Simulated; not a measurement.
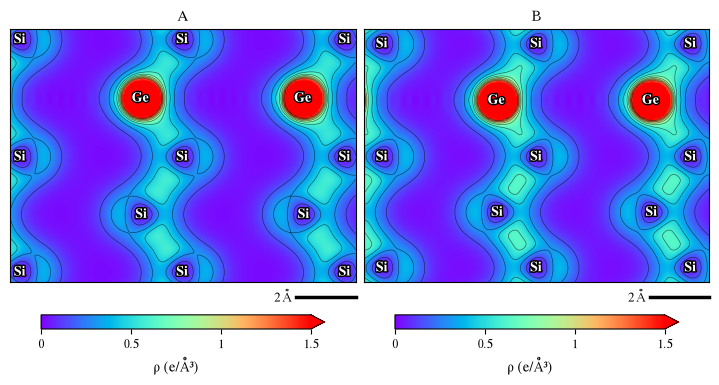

Si7Ge. The valence pseudo-density of two cells that differ in size and shape, on the (011̄) plane of each (indices in the axes of the calculation cell), at one length scale and on one colour scale: A has 20.9 Å³ an atom and B 18.4.

Space group P-42m; a cell that goes back to a database of computed crystals (as listed there, or changed since), not necessarily the ambient phase.

Method: DFT r2SCAN, scalar-relativistic, plane waves, PAW.

What does the compression do to the bonding and the properties?

Answer. From the larger cell to the smaller, the shortest Si–Ge contact goes from 2.41 to 2.31 Å, and the density at its midpoint from 0.54 to 0.62 e/Å³; Si–Si goes from 2.38 to 2.28 Å, and the density at its midpoint from 0.56 to 0.64 e/Å³; the pressure goes from −2.2 to 12 GPa.

Timing: two timed runs behind this (r2SCAN single point; inputs of 8 atoms) took 21 s of wall time each, on 2 threads of Arm Neoverse V2. The hosts were shared, and the program was a development build.
